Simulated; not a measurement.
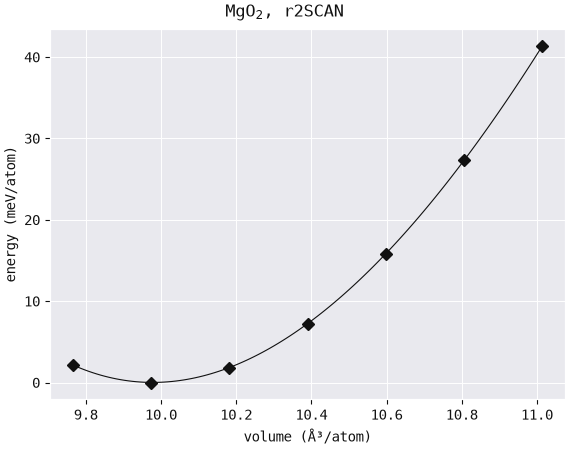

The plot gives the computed energy against volume for MgO₂, space group R-3m (No. 166).

The given structure:
```
Mg O
1.0
     1.60476    0.92651    3.49398
    -1.60476    0.92651    3.49398
     0.00000   -1.85302    3.49398
Mg O
1 2
Direct
  0.00000 0.00000 0.00000
  0.57121 0.57121 0.57121
  0.42879 0.42879 0.42879
```

Method: plane-wave DFT, no spin polarisation; energies at scaled volumes of the given cell, shape and fractions fixed, counted from the fit's minimum, third-order Birch-Murnaghan fit. Level: r2SCAN.

k mesh 10×10×10; occupations Fermi–Dirac; smearing width 0.05 eV; potentials built-in PAW; wave cutoff 500 eV; density cutoff 2000 eV.

This calculation gives: equilibrium volume 9.98 Å³/atom and bulk modulus 146 GPa.

Now the level changes from r2SCAN to PBEsol. The second calculation uses wave cutoff 420.0 eV. How do these quantities change?

The equilibrium volume hardly changes (9.98 and 10.01 Å³/atom) and the bulk modulus falls from 146 to 140 GPa (−4.1 %).

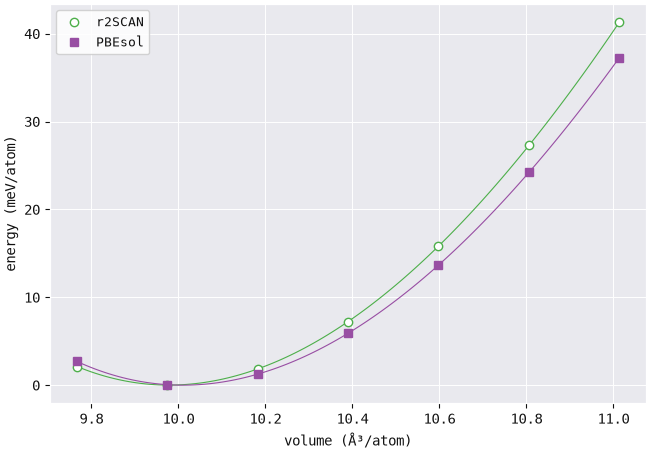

The two results together.

For both, limits of the calculation: the atomic fractions, and in a volume scan the shape, are frozen while scaling, which makes layered, chain and framework solids too stiff.

V0 and the bulk modulus come from third-order Birch–Murnaghan fits.

Wall-clock times with 3 atoms in the input: PBEsol single point (7 runs), 1.9 to 2.7 s each on one thread; r2SCAN single point (7 runs), 2.8 to 3.6 s each on 2 threads; PBEsol equation of state, 16 s on one thread; r2SCAN equation of state, 22 s on 2 threads. They ran on AMD EPYC 7R43 (Zen 3) or Intel Xeon at 2.3 GHz. Each time covers all that its run computed. The hosts were shared with other jobs. The program was a development build.
